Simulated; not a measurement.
## What a change does: single-point calculation on TiRh

System: TiRh (P4/mmm, 2 atoms in the cell).
Method of run A: DFT LDA, scalar-relativistic, plane waves, PAW, no spin polarisation.

The structure derives from a Materials Project entry. Text and figures count atoms from 1; the logs count them from 0 in places.

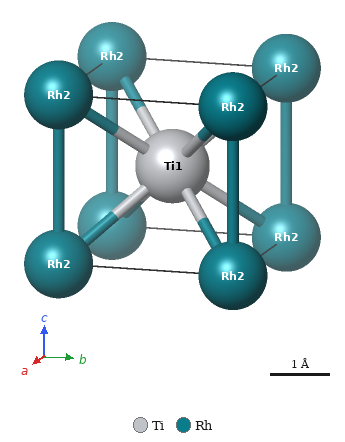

Fig. 1: The input geometry (ball-and-stick view of the cell of the calculation, seen slightly off an axis; atoms are numbered from 1 in the order of the input).

**Input, run A**
```yaml
crystal:
  lattice:
    - [3.115202, 0.0, 0.0]
    - [0.0, 3.115202, 0.0]
    - [0.0, 0.0, 2.9594419]
  atoms:
    - { symbol: Ti, position: [0.5, 0.5, 0.5] }
    - { symbol: Rh, position: [0.0, 0.0, 0.0] }
basis:
  ecutwfc: 420
kpoints:
  mp_grid: { grid: [16, 16, 16] }
hamiltonian:
  xc: lda
scf:
  occupations: { method: gaussian, width: 0.15 }
output:
  forces: true
  stress: true
  eigenvalues: true
```

Hardware: 1 thread of an x86-64 CPU, shared host.

**Output, shortened to warnings, some set-up lines, iterations and results (run A)**
```
Basis set: ecut = 420 eV, 561 PW (Γ)
Symmetry: 16 space group operations
k-points: 405 of 4096
Initial density: superposition of atomic densities (neutral atoms: chi_scale 0, normalization atom), corrected by the library's trained network
[...]
SCF iter   1: F=—  HF=-8730.451482 eV  |F-HF|=—  |Δ(HF+E_count)|=         —  Δρ=1.52e-2  dr2=8.56e-2  ethr=1.77e-3  ⟨swp⟩=4.2  Hψ=29568  notcnv=0
SCF iter   2: F=—  HF=-8730.445956 eV  |F-HF|=—  |Δ(HF+E_count)|=   5.53e-3  Δρ=9.58e-3  dr2=4.10e-2  ethr=2.95e-4  ⟨swp⟩=1.0  Hψ=10935  notcnv=0
SCF iter   3: F=—  HF=-8730.441861 eV  |F-HF|=—  |Δ(HF+E_count)|=   4.09e-3  Δρ=2.30e-3  dr2=2.37e-3  ethr=1.41e-4  ⟨swp⟩=1.0  Hψ=7706  notcnv=0
SCF iter   4: F=—  HF=-8730.441665 eV  |F-HF|=—  |Δ(HF+E_count)|=   1.96e-4  Δρ=4.51e-4  dr2=3.21e-5  ethr=8.16e-6  ⟨swp⟩=1.7  Hψ=8830  notcnv=0
SCF iter   5: F=—  HF=-8730.441662 eV  |F-HF|=—  |Δ(HF+E_count)|=   3.59e-6  Δρ=7.36e-5  dr2=8.35e-7  ethr=1.11e-7  ⟨swp⟩=2.0  Hψ=10457  notcnv=0
SCF iter   6: F=-8730.441662 eV  HF=-8730.441662 eV  |F-HF|=1.66e-8  |Δ(HF+E_count)|=   1.30e-7  Δρ=1.36e-5  dr2=2.48e-8  ethr=3.45e-10  ⟨swp⟩=5.0  Hψ=33644  notcnv=0
SCF 1 converged in 6 iterations: F = -8730.441662 eV  dr2 = 2.48e-8
SCF converged after 6 iterations
Free energy (F): -8730.441662 eV
Harris-Foulkes:  -8730.441662 eV  (|F-HF|=1.66e-8)
Internal energy: -8730.412259 eV  (E = F + TS)
E sigma→0 (E₀):  -8730.426960 eV
Entropy (-TS):   -0.029403 eV (-14.701 meV/atom)
Fermi energy:    19.147720 eV
--- Per-component energies (eV) ---
  E_band       = -241.029093
  E_kinetic    = 848.519095
  E_local      = -2411.659487  (includes V_loc(G=0)·N_el)
  E_nonlocal   = 371.653743
  E_hartree    = 898.978904
  E_xc         = -318.888661
  E_vxc        = -401.911953  (∫ρ·V_xc dr)
  E_paw        = -4462.713719  (= ΣΔE_a)
  E_vpaw       = -445.589801  (= ΣTr[D̂ρ^β])
  E_aug_tail   = 0.000842  (compensation charges beyond the density's cutoff)
  E_ewald      = -3657.251408
  E_core_change = 0.948433  (= ΣΔE_core)
  E_smearing   = -0.029403  (= −TS)
  E_closure    = 0.000000  (closes the sum)
  Σ components = -8730.441662   (vs F -8730.441662, Δ=0.00e0)
--- Forces (eV/Å), atoms counted from 1 ---
  atom   1  Ti     0.00000000    -0.00000000     0.00000000
  atom   2  Rh    -0.00000000    -0.00000000     0.00000000
  max |Σ_I F_I| component: 4.30e-29 eV/Å
--- Stress (GPa, compression-positive) ---
       -3.211360       0.000000       0.000000
        0.000000      -3.211360       0.000000
        0.000000       0.000000      -5.235491
  P = ⅓ Tr σ = -3.8861 GPa (-38.861 kbar)
```

Run B used a changed input.

**The two runs side by side**

```tsv
quantity	run A	run B
outcome	converged	converged
free energy per atom (eV)	−4365.2208	−4365.1000
energy per atom, smearing taken to zero (eV)	−4365.2135	−4365.0916
gap on the mesh (eV)	0.00	0.00
pressure (GPa)	−3.89	−20.26
volume per atom (Å³)	14.36	15.87
largest force (eV/Å)	0.000	0.000
SCF iterations	6	6
irreducible k-points	405	405
plane waves at Γ	561	627
wall time (shared host)	14 s	13 s
```

What was changed in the input?

The change (lines with − go, lines with + come):
```diff
-    - [0.0, 0.0, 2.9594419]
+    - [0.0, 0.0, 3.2709621]
```

With the same functional and potentials, run B lies 120.8 meV per atom higher. The pressure goes from −3.89 to −20.26 GPa. The volume per atom goes from 14.36 to 15.87 Å³. The number of SCF iterations is the same. The plane waves at Γ go from 561 to 627.

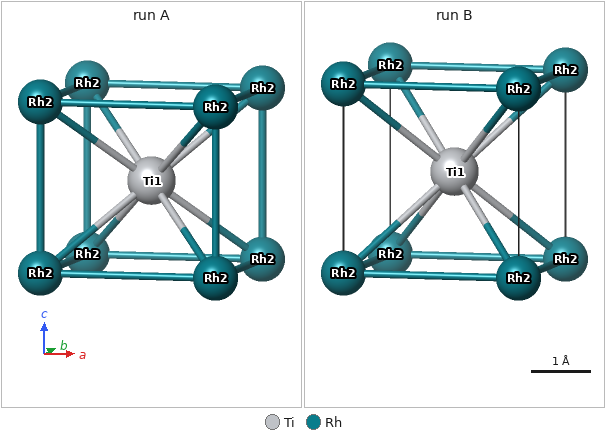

Fig. 2: The two input geometries at one scale (ball-and-stick view of the cell of the calculation, seen slightly off an axis). The atoms keep their places relative to the cell (all moves are under 0.005 Å). The drawn cell changes as follows: a = b stay at 3.115 Å, c 2.959 → 3.271 Å (+10.5 %); the volume changes by +10.5 %. Among the contacts that change: Ti1–Ti1 2.959 → 3.271 Å, Rh2–Rh2 2.959 → 3.271 Å, Ti1–Rh2 2.654 → 2.744 Å.

**Output, shortened to warnings, some set-up lines, iterations and results (run B)**
```
Basis set: ecut = 420 eV, 627 PW (Γ)
Symmetry: 16 space group operations
k-points: 405 of 4096
Initial density: superposition of atomic densities (neutral atoms: chi_scale 0, normalization atom), corrected by the library's trained network
[...]
SCF iter   1: F=—  HF=-8730.207555 eV  |F-HF|=—  |Δ(HF+E_count)|=         —  Δρ=1.33e-2  dr2=7.61e-2  ethr=1.77e-3  ⟨swp⟩=4.2  Hψ=29308  notcnv=0
SCF iter   2: F=—  HF=-8730.203554 eV  |F-HF|=—  |Δ(HF+E_count)|=   4.00e-3  Δρ=8.64e-3  dr2=3.82e-2  ethr=2.63e-4  ⟨swp⟩=1.0  Hψ=10935  notcnv=0
SCF iter   3: F=—  HF=-8730.200220 eV  |F-HF|=—  |Δ(HF+E_count)|=   3.33e-3  Δρ=2.22e-3  dr2=2.45e-3  ethr=1.32e-4  ⟨swp⟩=1.0  Hψ=7702  notcnv=0
SCF iter   4: F=—  HF=-8730.200015 eV  |F-HF|=—  |Δ(HF+E_count)|=   2.05e-4  Δρ=4.36e-4  dr2=2.87e-5  ethr=8.45e-6  ⟨swp⟩=1.9  Hψ=9122  notcnv=0
SCF iter   5: F=—  HF=-8730.200017 eV  |F-HF|=—  |Δ(HF+E_count)|=   1.81e-6  Δρ=4.99e-5  dr2=7.89e-7  ethr=9.89e-8  ⟨swp⟩=2.0  Hψ=10328  notcnv=0
SCF iter   6: F=-8730.200017 eV  HF=-8730.200017 eV  |F-HF|=5.54e-9  |Δ(HF+E_count)|=   3.85e-8  Δρ=1.02e-5  dr2=1.03e-8  ethr=3.45e-10  ⟨swp⟩=5.0  Hψ=33716  notcnv=0
SCF 1 converged in 6 iterations: F = -8730.200017 eV  dr2 = 1.03e-8
SCF converged after 6 iterations
Free energy (F): -8730.200017 eV
Harris-Foulkes:  -8730.200017 eV  (|F-HF|=5.54e-9)
Internal energy: -8730.166427 eV  (E = F + TS)
E sigma→0 (E₀):  -8730.183222 eV
Entropy (-TS):   -0.033589 eV (-16.795 meV/atom)
Fermi energy:    16.913528 eV
--- Per-component energies (eV) ---
  E_band       = -299.991087
  E_kinetic    = 842.481950
  E_local      = -2587.738219  (includes V_loc(G=0)·N_el)
  E_nonlocal   = 371.507293
  E_hartree    = 958.641371
  E_xc         = -316.527002
  E_vxc        = -398.812463  (∫ρ·V_xc dr)
  E_paw        = -4462.116906  (= ΣΔE_a)
  E_vpaw       = -444.713147  (= ΣTr[D̂ρ^β])
  E_aug_tail   = 0.000874  (compensation charges beyond the density's cutoff)
  E_ewald      = -3537.364222
  E_core_change = 0.948433  (= ΣΔE_core)
  E_smearing   = -0.033589  (= −TS)
  E_closure    = 0.000000  (closes the sum)
  Σ components = -8730.200017   (vs F -8730.200017, Δ=0.00e0)
--- Forces (eV/Å), atoms counted from 1 ---
  atom   1  Ti     0.00000000    -0.00000000    -0.00000000
  atom   2  Rh    -0.00000000     0.00000000     0.00000000
  max |Σ_I F_I| component: 3.06e-29 eV/Å
--- Stress (GPa, compression-positive) ---
      -21.044358      -0.000000       0.000000
       -0.000000     -21.044358      -0.000000
        0.000000      -0.000000     -18.703807
  P = ⅓ Tr σ = -20.2642 GPa (-202.642 kbar)
```

For run B: The cell is under a tension of 20 GPa at this level, so it is not at its volume of zero pressure.
